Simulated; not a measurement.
# Geometry relaxation of SnO2 (part 2 of 2)

SnO2 (Imma, 12 atoms in the cell); DFT PBE, scalar-relativistic, plane waves, PAW, no spin polarisation; cutoff 420 eV, 6×6×6 k-mesh, Gaussian smearing of 0.02 eV. The structure derives from a Materials Project entry.

Geometry of the input (Å; fractional positions):
```
-3.2489  3.4145  3.4140
3.2489  -3.4145  3.4140
3.2489  3.4145  -3.4140
Sn 0.9964  0.2464  0.7500
Sn 0.0036  0.7536  0.2500
Sn 0.5000  0.5000  0.5000
Sn 0.5000  0.0000  0.0000
O  0.1935  0.1962  0.5027
O  0.6976  0.7541  0.9435
O  0.1935  0.6908  0.9973
O  0.3106  0.7541  0.5565
O  0.6894  0.2459  0.4435
O  0.3024  0.2459  0.0565
O  0.8065  0.3092  0.0027
O  0.8065  0.8038  0.4973
```

```
basis re-selected at this cell: Δ(F+E_penalty+E_count) = -3.089e-5 eV, ΔP = +0.001 GPa vs the last step (what re-selecting the basis moved, of the pressure what is left beyond the Pulay correction that the steps carried, after the strain that the cell walked since its last selection, with what the two solves' SCF thresholds leave and, on support functions, any second-order correction that the steps lacked; it is no measure of the basis error at this ecutwfc). This SCF's stress stands 5.71e-3 GPa from its target on what of the cell is left free (relax.cell.stress_tol is 5.00e-2 GPa) and its largest allowed force component is 2.44e-4 eV/Å (relax.f_tol is 1.00e-2 eV/Å): within both
SCF converged after 5 iterations
Free energy (F): -28635.938881 eV
Harris-Foulkes:  -28635.938881 eV  (|F-HF|=4.37e-11)
Internal energy: -28635.938881 eV  (E = F + TS)
E sigma→0 (E₀):  -28635.938881 eV
Fermi energy:    9.081493 eV
--- Per-component energies (eV) ---
  E_band       = -309.481951
  E_kinetic    = 2155.972097
  E_local      = -5927.174215  (includes V_loc(G=0)·N_el)
  E_nonlocal   = 267.671737
  E_hartree    = 3047.915625
  E_xc         = -2106.477987
  E_vxc        = -1123.306004  (∫ρ·V_xc dr)
  E_paw        = -17856.700171  (= ΣΔE_a)
  E_vpaw       = -1778.496716  (= ΣTr[D̂ρ^β])
  E_aug_tail   = 0.019727  (compensation charges beyond the density's cutoff)
  E_ewald      = -8217.165694
  E_smearing   = -0.000000  (= −TS)
  E_closure    = 0.000000  (closes the sum)
  Σ components = -28635.938881   (vs F -28635.938881, Δ=0.00e0)
--- Forces (eV/Å), atoms counted from 1 ---
  atom   1  Sn     0.00000000     0.00000000     0.00000296
  atom   2  Sn     0.00000000     0.00000000    -0.00000296
  atom   3  Sn     0.00000000     0.00000000     0.00000000
  atom   4  Sn    -0.00000000     0.00000000     0.00000000
  atom   5  O      0.00005970     0.00000000     0.00014544
  atom   6  O      0.00000000    -0.00024403    -0.00006266
  atom   7  O     -0.00005970     0.00000000     0.00014544
  atom   8  O      0.00000000     0.00024403    -0.00006266
  atom   9  O      0.00000000    -0.00024403     0.00006266
  atom  10  O      0.00000000     0.00024403     0.00006266
  atom  11  O      0.00005970    -0.00000000    -0.00014544
  atom  12  O     -0.00005970    -0.00000000    -0.00014544
  max |Σ_I F_I| component: 5.42e-20 eV/Å
--- Stress (GPa, compression-positive) ---
       -0.004132       0.000000       0.000000
        0.000000       0.005715       0.000000
        0.000000       0.000000       0.002189
  P = ⅓ Tr σ = 0.0013 GPa (0.013 kbar)
--- Band table (eV; the first three rows and the last of 46) ---
  k-point 0: bands = ["-12.2977", "-12.0912", "-12.0911", "-11.6688", "-11.6688", "-11.6400", "-11.4400", "-11.4141", "-11.4140", "-11.3413", "-11.3150", "-11.3077", "-11.3076", "-11.2601", "-11.2600", "-11.2461", "-11.2173", "-11.2172", "-11.2141", "-11.2140", "-9.9093", "-8.1986", "-8.1985", "-8.1971", "-8.1970", "-6.9851", "-6.9850", "-6.6819", "0.7837", "1.0076", "1.0076", "3.9723", "3.9723", "4.8498", "4.8498", "4.9716", "5.8407", "6.2358", "6.2360", "6.3164", "6.3164", "6.7620", "6.7744", "7.4918", "7.4919", "7.8271", "7.8272", "7.9637", "7.9638", "8.0055", "8.0055", "8.7414", "9.4216", "13.1050", "13.1052", "14.4456", "14.8204", "14.8204", "17.3674", "17.3676", "18.8829", "18.9669", "19.3184", "19.3185"]
  k-point 1: bands = ["-12.2507", "-12.1060", "-12.0539", "-11.6901", "-11.6325", "-11.6154", "-11.4753", "-11.4699", "-11.4261", "-11.3510", "-11.3102", "-11.3038", "-11.3029", "-11.2616", "-11.2601", "-11.2481", "-11.2372", "-11.2356", "-11.2229", "-11.2221", "-9.8291", "-8.3222", "-8.2050", "-8.1238", "-8.1104", "-7.0646", "-6.9845", "-6.7446", "0.8759", "1.1678", "1.2604", "4.1520", "4.1555", "4.5804", "4.9129", "5.0515", "5.2453", "5.9461", "6.1204", "6.1260", "6.2543", "6.8415", "7.0598", "7.2265", "7.2780", "7.7763", "7.7931", "7.8355", "7.9307", "7.9649", "8.0228", "8.6387", "10.2466", "13.2440", "13.3210", "14.4547", "15.1978", "15.2022", "17.2191", "17.5264", "18.3281", "18.9626", "19.2040", "19.3663"]
  k-point 2: bands = ["-12.1330", "-12.0942", "-11.9478", "-11.7575", "-11.7209", "-11.6138", "-11.5290", "-11.5212", "-11.3940", "-11.3500", "-11.3077", "-11.2980", "-11.2902", "-11.2862", "-11.2671", "-11.2669", "-11.2587", "-11.2539", "-11.2400", "-11.2396", "-9.5783", "-8.6937", "-8.1603", "-8.0183", "-7.8788", "-7.2806", "-6.9657", "-6.8689", "1.1597", "1.4939", "1.9381", "3.8423", "4.3514", "4.6550", "4.6672", "4.9712", "5.1121", "5.3050", "5.8166", "6.0035", "6.1071", "6.5130", "6.8199", "7.2035", "7.4807", "7.4925", "7.6549", "7.7444", "7.9049", "7.9967", "8.0846", "8.4458", "11.5846", "13.3309", "13.8610", "14.5106", "16.0695", "16.1159", "17.0197", "17.6751", "17.8067", "18.1891", "19.0900", "19.3218"]
  k-point 45: bands = ["-12.0812", "-12.0811", "-12.0574", "-12.0573", "-11.6551", "-11.6551", "-11.4170", "-11.4169", "-11.4160", "-11.4159", "-11.3059", "-11.3058", "-11.2748", "-11.2747", "-11.2649", "-11.2648", "-11.2224", "-11.2223", "-11.2132", "-11.2131", "-8.3468", "-8.3468", "-8.3021", "-8.3020", "-8.3012", "-8.3011", "-6.9154", "-6.9152", "1.7074", "1.7075", "3.2304", "3.2306", "4.6778", "4.6779", "5.0070", "5.0070", "5.0451", "5.0451", "5.8427", "5.8428", "6.1754", "6.1755", "6.8765", "6.8765", "7.2199", "7.2199", "7.4212", "7.4213", "7.5622", "7.5624", "7.8897", "7.8899", "13.0242", "13.0244", "14.3398", "14.3400", "15.9055", "15.9055", "18.1143", "18.1144", "19.0607", "19.0607", "19.1975", "19.1979"]
--- Relaxed structure (5 steps of the walk, 5 accepted, 2 SCFs on fresh bases) ---
  F+E_penalty+E_count = -28635.93888077 eV   max|allowed force component| = 2.440e-4 eV/Å   (the final SCF, on the basis selected at the relaxed cell)
  cell:  # Å, volume = 150.9288 Å³
    - [-3.2382539545918454, 3.4134894663678246, 3.4135207756526897]
    - [3.2382539545918454, -3.4134894663678246, 3.4135207756526897]
    - [3.2382539545918454, 3.4134894663678246, -3.4135207756526897]
  atoms:
    - { symbol: Sn, position: [0.9999994761592943, 0.2499994761592946, 0.7499999999999999] }
    - { symbol: Sn, position: [5.2384070534095e-7, 0.7500005238407053, 0.24999999999999997] }
    - { symbol: Sn, position: [0.4999999999999999, 0.4999999999999999, 0.4999999999999999] }
    - { symbol: Sn, position: [0.4999999999999999, -2.7755575615628914e-17, -2.7755575615628914e-17] }
    - { symbol: O, position: [0.19342047174934388, 0.19342071833772423, 0.5000002465883803] }
    - { symbol: O, position: [0.693424774766923, 0.7500025462810158, 0.9434222284859071] }
    - { symbol: O, position: [0.19342047174934382, 0.6934202251609634, 0.9999997534116194] }
    - { symbol: O, position: [0.3065803177951086, 0.7500025462810156, 0.5565777715140926] }
    - { symbol: O, position: [0.6934196822048913, 0.2499974537189841, 0.4434222284859071] }
    - { symbol: O, position: [0.30657522523307684, 0.24999745371898408, 0.05657777151409274] }
    - { symbol: O, position: [0.806579528250656, 0.30657977483903653, 2.4658838043700726e-7] }
    - { symbol: O, position: [0.8065795282506558, 0.8065792816622755, 0.4999997534116195] }
```

Trajectory as extended XYZ (Å, eV, eV/Å), 7 frames, from step=1 to step=7
```
12
Lattice="-3.2489 3.4145 3.4140 3.2489 -3.4145 3.4140 3.2489 3.4145 -3.4140" Properties=species:S:1:pos:R:3:forces:R:3 step=1 energy=-28635.93233 pressure_GPa=-0.82
Sn    0.0000    5.1217    1.6824    0.0000   0.0000   0.0590
Sn    3.2489   -1.7072    1.7316    0.0000   0.0000  -0.0590
Sn    1.6244    1.7072    1.7070    0.0000   0.0000   0.0000
Sn   -1.6244    1.7072    1.7070    0.0000   0.0000   0.0000
O     1.6421    1.7072   -0.3858   -0.0330   0.0000  -0.0311
O     3.2489    3.0287    1.7347    0.0000  -0.0317  -0.0327
O     4.8557    1.7072   -0.3858    0.0330   0.0000  -0.0311
O     3.2489    0.3858    1.7347    0.0000   0.0317  -0.0327
O     0.0000    3.0287    1.6793    0.0000  -0.0317   0.0327
O     0.0000    0.3858    1.6793    0.0000   0.0317   0.0327
O    -1.6068    1.7072    3.7998   -0.0330   0.0000   0.0311
O     1.6068    1.7072    3.7998    0.0330   0.0000   0.0311
12
Lattice="-3.2384 3.4132 3.4132 3.2384 -3.4132 3.4132 3.2384 3.4132 -3.4132" Properties=species:S:1:pos:R:3:forces:R:3 step=2 energy=-28635.94016 pressure_GPa=-0.01
Sn    0.0000    5.1199    1.6919    0.0000   0.0000   0.0426
Sn    3.2384   -1.7066    1.7213    0.0000   0.0000  -0.0426
Sn    1.6192    1.7066    1.7066    0.0000   0.0000   0.0000
Sn   -1.6192    1.7066    1.7066    0.0000   0.0000   0.0000
O     1.6291    1.7066   -0.3845   -0.0126   0.0000  -0.0341
O     3.2384    3.0286    1.7222    0.0000  -0.0331  -0.0180
O     4.8477    1.7066   -0.3845    0.0126   0.0000  -0.0341
O     3.2384    0.3846    1.7222    0.0000   0.0331  -0.0180
O     0.0000    3.0286    1.6910    0.0000  -0.0331   0.0180
O     0.0000    0.3846    1.6910    0.0000   0.0331   0.0180
O    -1.6093    1.7066    3.7977   -0.0126   0.0000   0.0341
O     1.6093    1.7066    3.7977    0.0126   0.0000   0.0341
12
Lattice="-3.2409 3.4100 3.4101 3.2409 -3.4100 3.4101 3.2409 3.4100 -3.4101" Properties=species:S:1:pos:R:3:forces:R:3 step=3 energy=-28635.94224 pressure_GPa=0.22
Sn    0.0000    5.1149    1.7017    0.0000   0.0000   0.0235
Sn    3.2409   -1.7050    1.7083    0.0000   0.0000  -0.0235
Sn    1.6205    1.7050    1.7050    0.0000   0.0000   0.0000
Sn   -1.6205    1.7050    1.7050    0.0000   0.0000   0.0000
O     1.6217    1.7050   -0.3869    0.0050   0.0000   0.0215
O     3.2409    3.0231    1.7064    0.0000   0.0217   0.0008
O     4.8602    1.7050   -0.3869   -0.0050   0.0000   0.0215
O     3.2409    0.3869    1.7064    0.0000  -0.0217   0.0008
O     0.0000    3.0231    1.7037    0.0000   0.0217  -0.0008
O     0.0000    0.3869    1.7037    0.0000  -0.0217  -0.0008
O    -1.6193    1.7050    3.7970    0.0050   0.0000  -0.0215
O     1.6193    1.7050    3.7970   -0.0050   0.0000  -0.0215
12
Lattice="-3.2393 3.4129 3.4128 3.2393 -3.4129 3.4128 3.2393 3.4129 -3.4128" Properties=species:S:1:pos:R:3:forces:R:3 step=4 energy=-28635.94175 pressure_GPa=0.02
Sn    0.0000    5.1193    1.7063    0.0000   0.0000   0.0005
Sn    3.2393   -1.7064    1.7066    0.0000   0.0000  -0.0005
Sn    1.6197    1.7064    1.7064    0.0000   0.0000   0.0000
Sn   -1.6197    1.7064    1.7064    0.0000   0.0000   0.0000
O     1.6197    1.7064   -0.3861    0.0003   0.0000  -0.0029
O     3.2393    3.0268    1.7066    0.0000  -0.0027  -0.0003
O     4.8589    1.7064   -0.3861   -0.0003   0.0000  -0.0029
O     3.2393    0.3861    1.7066    0.0000   0.0027  -0.0003
O     0.0000    3.0268    1.7063    0.0000  -0.0027   0.0003
O     0.0000    0.3861    1.7063    0.0000   0.0027   0.0003
O    -1.6196    1.7064    3.7989    0.0003   0.0000   0.0029
O     1.6196    1.7064    3.7989   -0.0003   0.0000   0.0029
12
Lattice="-3.2393 3.4129 3.4128 3.2393 -3.4129 3.4128 3.2393 3.4129 -3.4128" Properties=species:S:1:pos:R:3:forces:R:3 step=5 energy=-28635.93888 pressure_GPa=-0.01
Sn    0.0000    5.1193    1.7063    0.0000   0.0000   0.0007
Sn    3.2393   -1.7064    1.7066    0.0000   0.0000  -0.0007
Sn    1.6197    1.7064    1.7064    0.0000   0.0000   0.0000
Sn   -1.6197    1.7064    1.7064    0.0000   0.0000   0.0000
O     1.6197    1.7064   -0.3861    0.0003   0.0000  -0.0029
O     3.2393    3.0268    1.7066    0.0000  -0.0028  -0.0003
O     4.8589    1.7064   -0.3861   -0.0003   0.0000  -0.0029
O     3.2393    0.3861    1.7066    0.0000   0.0028  -0.0003
O     0.0000    3.0268    1.7063    0.0000  -0.0028   0.0003
O     0.0000    0.3861    1.7063    0.0000   0.0028   0.0003
O    -1.6196    1.7064    3.7989    0.0003   0.0000   0.0029
O     1.6196    1.7064    3.7989   -0.0003   0.0000   0.0029
12
Lattice="-3.2383 3.4135 3.4135 3.2383 -3.4135 3.4135 3.2383 3.4135 -3.4135" Properties=species:S:1:pos:R:3:forces:R:3 step=6 energy=-28635.93885 pressure_GPa=0.00
Sn    0.0000    5.1202    1.7068    0.0000   0.0000   0.0000
Sn    3.2383   -1.7067    1.7068    0.0000   0.0000   0.0000
Sn    1.6191    1.7067    1.7068    0.0000   0.0000   0.0000
Sn   -1.6191    1.7067    1.7068    0.0000   0.0000   0.0000
O     1.6191    1.7067   -0.3863    0.0001   0.0000   0.0002
O     3.2383    3.0272    1.7068    0.0000  -0.0002  -0.0001
O     4.8574    1.7067   -0.3863   -0.0001   0.0000   0.0002
O     3.2383    0.3863    1.7068    0.0000   0.0002  -0.0001
O     0.0000    3.0272    1.7067    0.0000  -0.0002   0.0001
O     0.0000    0.3863    1.7067    0.0000   0.0002   0.0001
O    -1.6191    1.7067    3.7998    0.0001   0.0000  -0.0002
O     1.6191    1.7067    3.7998   -0.0001   0.0000  -0.0002
12
Lattice="-3.2383 3.4135 3.4135 3.2383 -3.4135 3.4135 3.2383 3.4135 -3.4135" Properties=species:S:1:pos:R:3:forces:R:3 step=7 energy=-28635.93888 pressure_GPa=0.00
Sn    0.0000    5.1202    1.7068    0.0000   0.0000   0.0000
Sn    3.2383   -1.7067    1.7068    0.0000   0.0000   0.0000
Sn    1.6191    1.7067    1.7068    0.0000   0.0000   0.0000
Sn   -1.6191    1.7067    1.7068    0.0000   0.0000   0.0000
O     1.6191    1.7067   -0.3863    0.0001   0.0000   0.0001
O     3.2383    3.0272    1.7068    0.0000  -0.0002  -0.0001
O     4.8574    1.7067   -0.3863   -0.0001   0.0000   0.0001
O     3.2383    0.3863    1.7068    0.0000   0.0002  -0.0001
O     0.0000    3.0272    1.7067    0.0000  -0.0002   0.0001
O     0.0000    0.3863    1.7067    0.0000   0.0002   0.0001
O    -1.6191    1.7067    3.7998    0.0001   0.0000  -0.0001
O     1.6191    1.7067    3.7998   -0.0001   0.0000  -0.0001
```

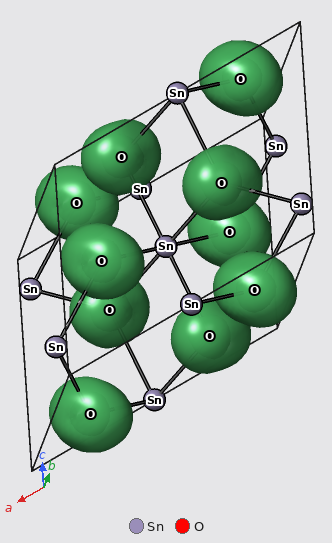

**Figure 1.** Isosurface of the ELF at 0.75 (green), seen at an oblique angle. Core shells and regions of very low density are left out. Sticks mark near contacts. The outline is the calculation cell. Profiles from the grid: Sn–O (2.09 Å): the ELF is about 0.25 at the midpoint. The plotted fields are those of the smooth pseudo-waves, so they aren't physical inside the PAW spheres.

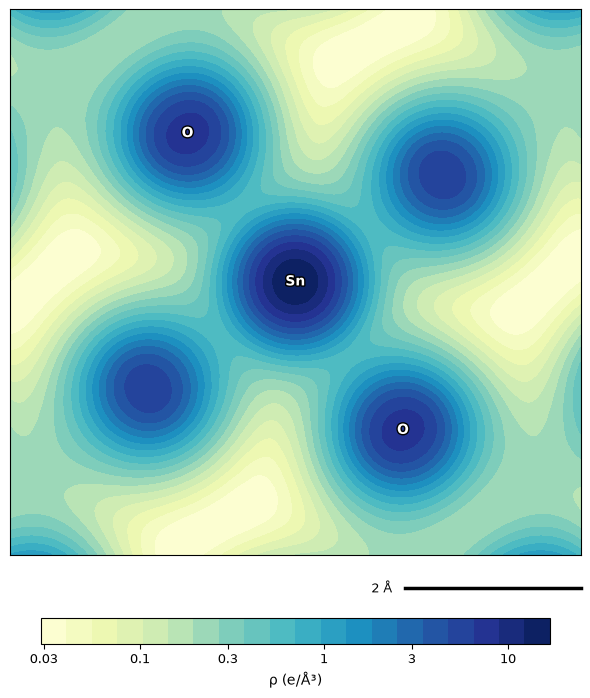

**Figure 2.** Valence pseudo-density on the (101̄) plane of the calculation cell. Atoms in the plane: Sn and O. Sn–O (2.09 Å): ρ at the midpoint is about 0.61 e/Å³. Away from the nuclei the density in this plane falls to 0.03 e/Å³ at its lowest.

Key numbers

```json
{"quantity": "outcome", "value": "converged"}
{"quantity": "space group (tolerance 0.01 Å)", "value": "Imma (74) → P4₂/mnm (136)"}
{"quantity": "electrons treated", "value": "104"}
{"quantity": "free energy", "value": "−28635.9389 eV"}
{"quantity": "Fermi energy", "value": "9.081 eV"}
{"quantity": "gap on the k-point mesh", "value": "0.68 eV"}
{"quantity": "pressure", "value": "0.00 GPa"}
{"quantity": "final volume", "value": "150.93 Å³"}
{"quantity": "largest force (length of the vector) at the end", "value": "under 0.001 eV/Å"}
{"quantity": "final cell", "value": "a = 5.813 Å, b = 5.813 Å, c = 5.813 Å, α = 112.29°, β = 108.08°, γ = 108.08°"}
{"quantity": "wall time", "value": "67 s (CPU time 4.4 min)"}
{"quantity": "peak memory", "value": "0.76 GiB"}
```
